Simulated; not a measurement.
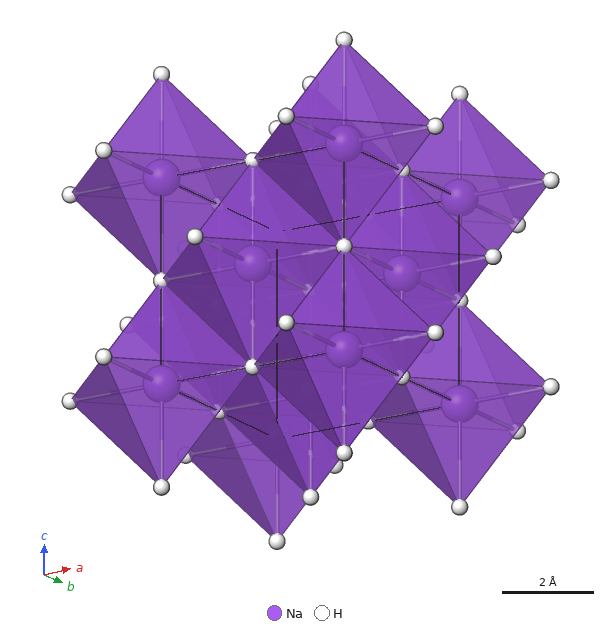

The crystal in a polyhedral representation, seen from a general direction. The conventional unit cell is outlined; an atom on or near a face, edge or corner is repeated at each equivalent position. A few atoms beyond the faces are included.

NaH, space group Fm-3m (No. 225), a = 4.80 Å, b = 4.80 Å, c = 4.80 Å, α = 90.00°, β = 90.00°, γ = 90.00°.

The numbers come from an electronic-structure code, DFT, PBE, plane waves, PAW, using 420 eV cutoff, k-points about 0.28 Å⁻¹ apart, no spin polarisation.

Is the electronic structure metallic or gapped?

An insulator at this level, with a gap of 3.80 eV, indirect; the smallest direct gap is 4.67 eV.

What is the optical dielectric constant?

ε∞ averages 3.1.

The structure was taken from a structure listed in the Materials Project. Earlier steps of the study may have refined or changed the cell and positions. It was the input of a calculation with the program.

Timing: the run behind this (2 atoms in its input) took 2.7 s on 2 threads of AMD EPYC 7R13 (Zen 3), with a peak memory of 0.31 GiB. The host was shared, and the program was a development build.
